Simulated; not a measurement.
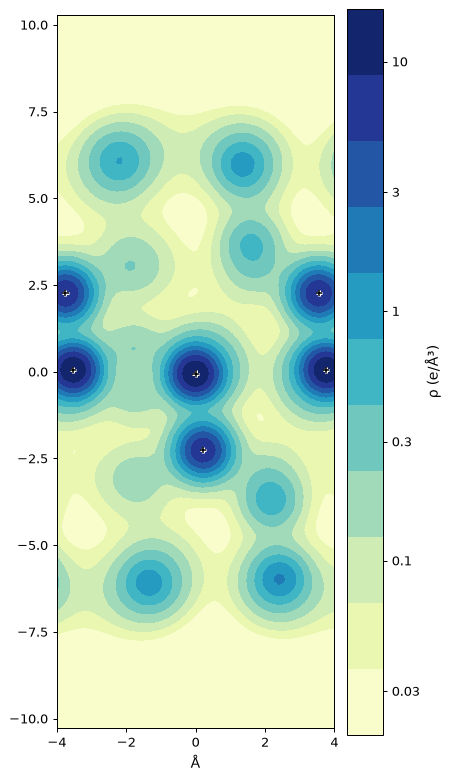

The valence charge density (pseudo) on a plane through atoms (crosses mark nuclei in the plane).

All numbers below come from an electronic-structure code, DFT r2SCAN, scalar-relativistic, plane waves, PAW.

Candidates:
A. Sn₅O₄ (slab), a = 3.81 Å, b = 6.23 Å, c = 27.16 Å, α = 90.00°, β = 90.00°, γ = 90.00°. Not relaxed (largest force 0.6 eV/Å).
B. Al₂Ru, a = 4.71 Å, b = 7.98 Å, c = 8.78 Å, α = 90.00°, β = 90.00°, γ = 90.00°. Space group Fddd; a cell that goes back to a database of computed crystals (as listed there, or changed since), not necessarily the ambient phase; computed without spin polarisation.

Which system is this?

Answer. Candidate A: Sn₅O₄ on the (110) plane of the calculation cell, a cut from vacuum to vacuum, which holds O and Sn. Sn–O (2.22 Å): ρ at the midpoint is about 0.46 e/Å³.

Time and hardware: of two timed runs behind this (r2SCAN single point), the shorter took 1.8 min of wall time and the longer 2.3 min, on 1 to 2 threads of Arm Neoverse N1 or Intel Xeon 6975P-C (Granite Rapids). Shared hosts; development build.
